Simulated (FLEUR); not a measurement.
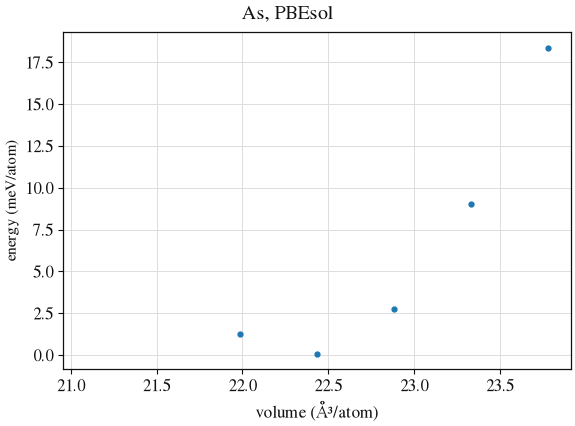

The figure shows the energy against volume for As, space group Cmce (No. 64).

The given structure:
```yaml
crystal:
  lattice:
    - [1.82500, -5.50000, 0.00000]
    - [1.82500, 5.50000, 0.00000]
    - [0.00000, 0.00000, 4.47000]
  atoms:
    - { symbol: As, position: [0.39000, 0.61000, 0.56000] }
    - { symbol: As, position: [0.89000, 0.11000, 0.94000] }
    - { symbol: As, position: [0.61000, 0.39000, 0.44000] }
    - { symbol: As, position: [0.11000, 0.89000, 0.06000] }
```

Method: all-electron LAPW DFT, no spin polarisation; energies at scaled volumes of the given cell, shape and fractions fixed, counted from the fit's minimum, third-order Birch-Murnaghan fit (FLEUR MaX-R8.1 (later development tree)). Level: PBEsol.

k mesh 8×8×6; occupations Fermi–Dirac; smearing width 0.05 eV; potentials all electron; program settings basis FLAPW, kmax 4.67 1/bohr.

The points at volume 21.09 Å³/atom and 21.54 Å³/atom are left out of the plot. What values does the calculation give there?

```csv
volume (Å³/atom),energy (meV/atom)
21.09,17.12
21.54,6.82
```

Caveats: the atomic fractions, and in a volume scan the shape, are frozen while scaling, which makes layered, chain and framework solids too stiff.
